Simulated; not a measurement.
# Fermi surface of AgPt3 (Pm-3m)

Input file:

```yaml
crystal:
  lattice:
    - [3.9, 0.0, 0.0]
    - [0.0, 3.9, 0.0]
    - [0.0, 0.0, 3.9]
  atoms:
    - { symbol: Ag, position: [0.0, 0.0, 0.0] }
    - { symbol: Pt, position: [0.0, 0.5, 0.5] }
    - { symbol: Pt, position: [0.5, 0.0, 0.5] }
    - { symbol: Pt, position: [0.5, 0.5, 0.0] }
basis:
  ecutwfc: 420
kpoints:
  mp_grid: { grid: [10, 10, 10] }
hamiltonian:
  xc: pbe
scf:
  occupations: { method: gaussian, width: 0.05 }
output:
  forces: true
  eigenvalues: true
  eigenstates:
    nscf_kmesh: { grid: [30, 30, 30] }
    top_band: c6
    de_dk: true
    localisation: true
  stress: true
checkpoint:
  write: ck
  compress: false
  write_wavefunctions: false
  write_every: 100000
```

Run with:

```sh
dft run input.yaml --threads 1 --pin off --max-ram 3072MiB --backend cpu --events-out ev --progress --plain --runs-dir out
```

Theory: DFT PBE, scalar-relativistic, plane waves, PAW; levels and slopes on a dense k mesh at the converged density. No spin polarisation. Mesh 30×30×30, interpolated with the band slopes. The geometry was not relaxed (residual pressure 19 GPa). Sheets, masses and frequencies are those of this strained cell.

### 1. The sheets

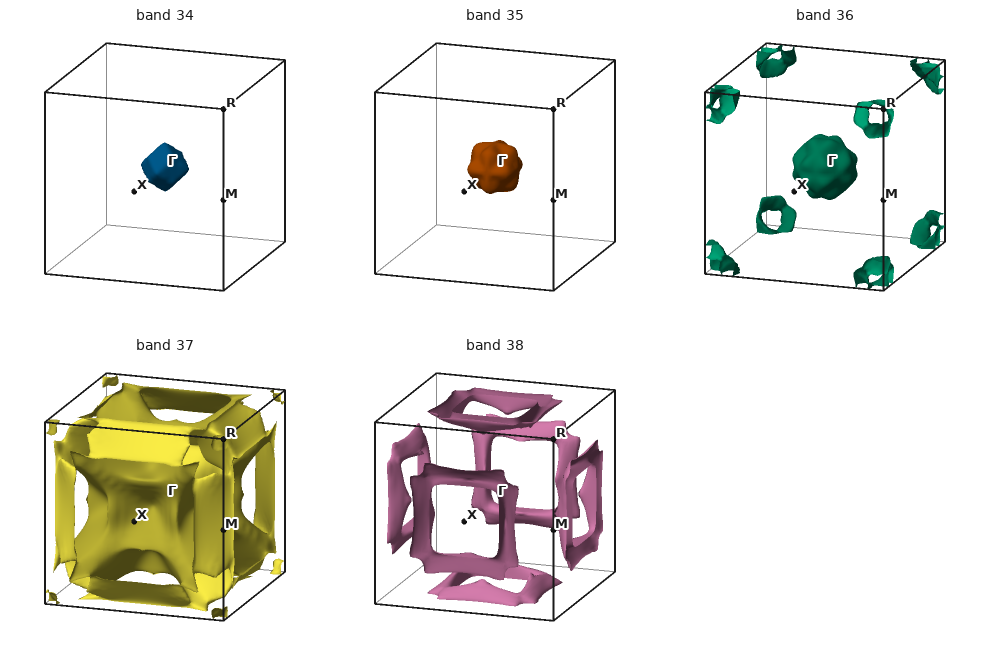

Computed Fermi surface of this crystal. Each panel holds one band. The brighter face of a sheet looks towards empty states.

Q: What does each sheet look like, and where are the electron and hole pockets?

A: Five bands cross the Fermi level; this is a three-dimensional metal.

Band 34: one hole pocket centred at Γ (0.57 % of the zone).
Band 35: one hole pocket centred at Γ (1.1 % of the zone).
Band 36: one hole pocket centred at Γ (1.8 % of the zone) and one hole pocket in a ring or shell around R (0.75 % of the zone).
Band 37: one electron pocket centred at R (0.11 % of the zone) and a sheet that is open in all directions, neither an electron nor a hole pocket (the band is filled at R and X and empty at Γ and M).
Band 38: three electron pockets in a ring or shell around X (each 1.5 % of the zone).
A pocket cut by a face of the zone is counted once with the part on the opposite face.

### 2. Weight on the atoms

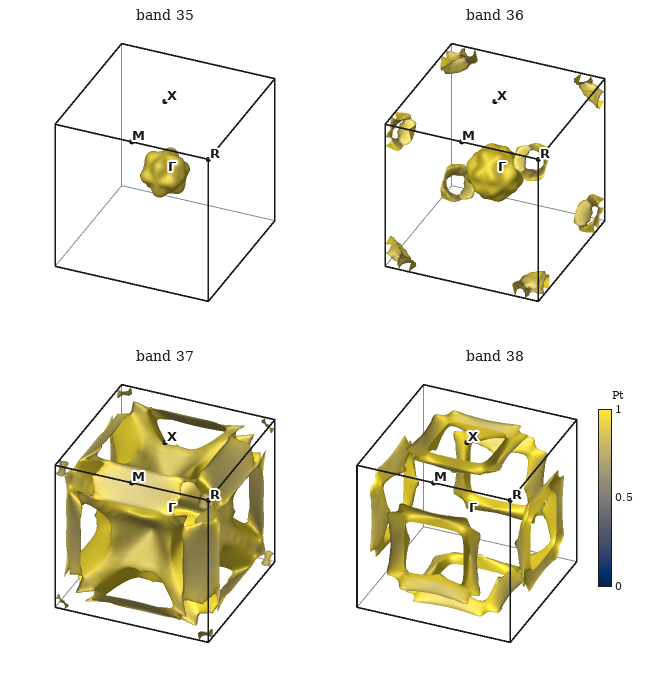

Fermi surface of this crystal (the four sheets of greatest area among five bands), coloured by the weight of the states on Pt (Voronoi cells).

Q: How much Pt character do the sheets have, and what else?

A: Band 35: Pt (94 %). Band 36: Pt (93 %). Band 37: Pt (92 %) and Ag (8 %). Band 38: almost wholly on Pt.

### 3. Cuts and bands

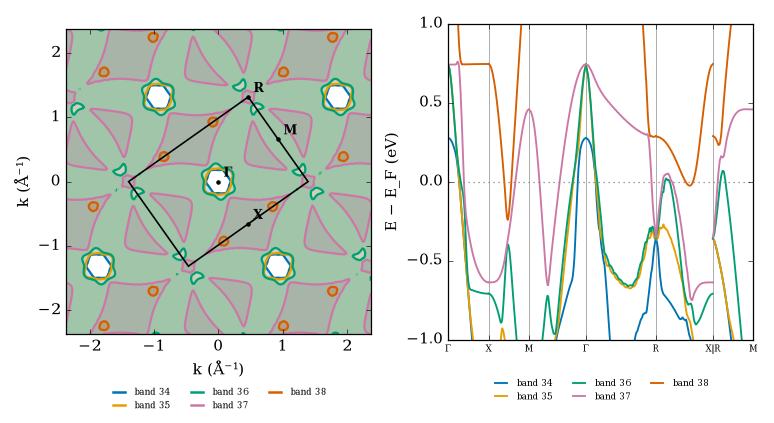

This crystal: cut through the Fermi surface in the plane through Γ, R and M, filled states shaded, and the bands that cross the Fermi level.

Q: For each band, read its level at the labelled points (eV from the Fermi level).

A:
```json
{"band": "band 34", "Γ": "+0.28", "R": "−0.36", "M": "below", "X": "below"}
{"band": "band 35", "Γ": "+0.74", "R": "−0.36", "M": "below", "X": "below"}
{"band": "band 36", "Γ": "+0.74", "R": "−0.36", "M": "below", "X": "−0.71"}
{"band": "band 37", "Γ": "+0.74", "R": "−0.35", "M": "+0.46", "X": "−0.64"}
{"band": "band 38", "Γ": "above", "R": "+0.29", "M": "above", "X": "+0.74"}
```

Negative values are filled states; "above" and "below" lie outside the plotted window.

### 4. Speeds

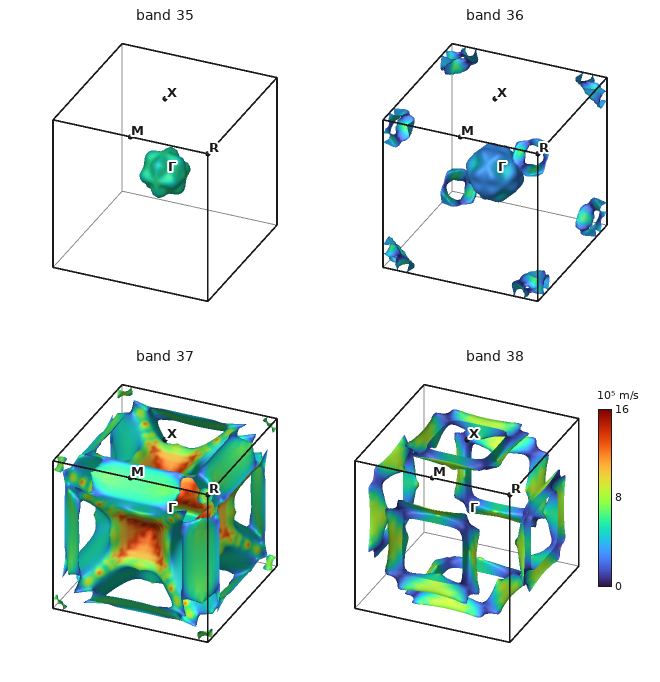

Fermi surface of this crystal (the four sheets of greatest area among five bands), coloured by the Fermi speed.

Q: Give the range and mean of the Fermi speed for each band.

A: Band 35: 4.7 to 6.2 × 10⁵ m/s over most of the sheet, 5.5 × 10⁵ m/s on average over states. Band 36: 2.0 to 6.7 × 10⁵ m/s over most of the sheet, 3.7 × 10⁵ m/s on average over states. Band 37: 3.2 to 13 × 10⁵ m/s over most of the sheet, 5.5 × 10⁵ m/s on average over states. Band 38: 1.4 to 8.8 × 10⁵ m/s over most of the sheet, 3.8 × 10⁵ m/s on average over states.

Q: Which of these bands adds most to the density of states at the Fermi level?

A: Band 37, with 1.9 of 3.6 states/eV per cell.

Spin-orbit coupling is left out; with Ag and Pt it can split, shift or remove sheets. Necks and pockets thinner than about two mesh steps aren't resolved, so separate pockets may in truth be joined.

The run (self-consistency and the dense mesh) took 61 s on 1 thread of Intel(R) Xeon(R) 6975P-C (Granite Rapids), with other jobs on the host, peak memory 1.1 GiB.
